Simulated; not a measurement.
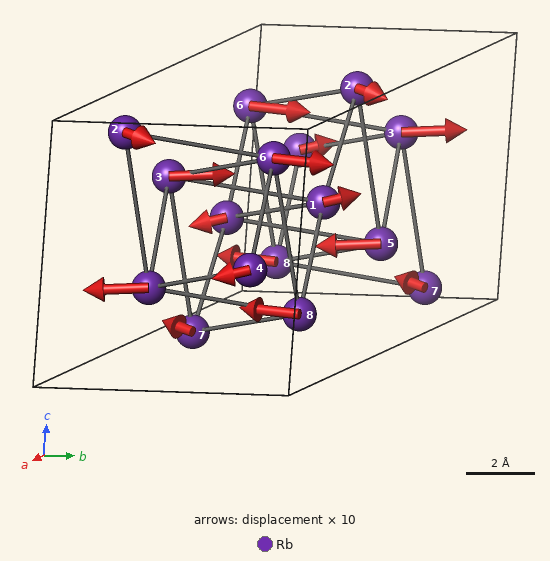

A relaxation of solid Rb (set up in C2/c). The starting structure is drawn; red arrows show the displacements (the part carried along by the change of the cell is left out), 10 times their true length.

A ball-and-stick model of the conventional cell (2 times the calculation's cell), seen slightly off an axis. Lengths and directions refer to the drawn axes.

The calculation used an electronic-structure code, DFT PBE+D3(BJ), scalar-relativistic, plane waves, PAW.

The input:
```yaml
crystal:
  lattice:
    - [11.978369, -3.919739, 0.0]
    - [11.978369, 3.919739, 0.0]
    - [-2.229886, 0.0, 7.689872]
  atoms:
    - { symbol: Rb, position: [0.827639, 0.300569, 0.559181] }
    - { symbol: Rb, position: [0.699431, 0.172361, 0.940819] }
    - { symbol: Rb, position: [0.463193, 0.914429, 0.686205] }
    - { symbol: Rb, position: [0.172361, 0.699431, 0.440819] }
    - { symbol: Rb, position: [0.536807, 0.085571, 0.313795] }
    - { symbol: Rb, position: [0.085571, 0.536807, 0.813795] }
    - { symbol: Rb, position: [0.300569, 0.827639, 0.059181] }
    - { symbol: Rb, position: [0.914429, 0.463193, 0.186205] }
basis:
  ecutwfc: 420
kpoints:
  mp_grid: { grid: [6, 6, 6] }
hamiltonian:
  xc: pbe
  dispersion: d3bj
scf:
  occupations: { method: gaussian, width: 0.1 }
output:
  forces: true
  stress: true
  eigenvalues: true
relax:
  adjacent_minimum: "off"
  f_tol: 0.005
  max_steps: 80
  cell: { stress_tol: 0.05 }
```

Question: What happened in the run?

Answer: Over 5 accepted moves (6 points after the start) the energy falls by 6.7 meV per atom. Largest force component: 0.027 eV/Å at the start, 0.001 eV/Å at the end. The pressure goes from −0.14 to 0.00 GPa. At 1 point the geometry stayed and the basis and grid were re-selected for the new cell (energy shift of less than 0.05 meV per atom at most each time). The largest moves relative to the cell, 0.20 Å, are those of Rb3, Rb5, Rb6 and Rb8. Rb3 goes roughly along +b. Cell: a 23.957 → 23.767 Å (−0.8 %), b 7.839 → 7.800 Å (−0.5 %), c 8.007 → 7.812 Å (−2.4 %), β 106.2° → 109.1°. Volume −5.3 %. Near-neighbour distances that change, for instance: Rb1–Rb4 5.078 → 4.804 Å, Rb1–Rb8 5.086 → 4.813 Å, Rb3–Rb5 5.078 → 4.813 Å, Rb1–Rb2 5.047 → 4.812 Å. The space group (tolerance 0.01 Å) goes from C2/c (No. 15) to I4/mmm (No. 139).

Run time: the PBE+D3(BJ) cell relaxation behind this (8 atoms in its input) took 7.1 min (wall time) on 2 threads (processor not recorded). The program was a development build.
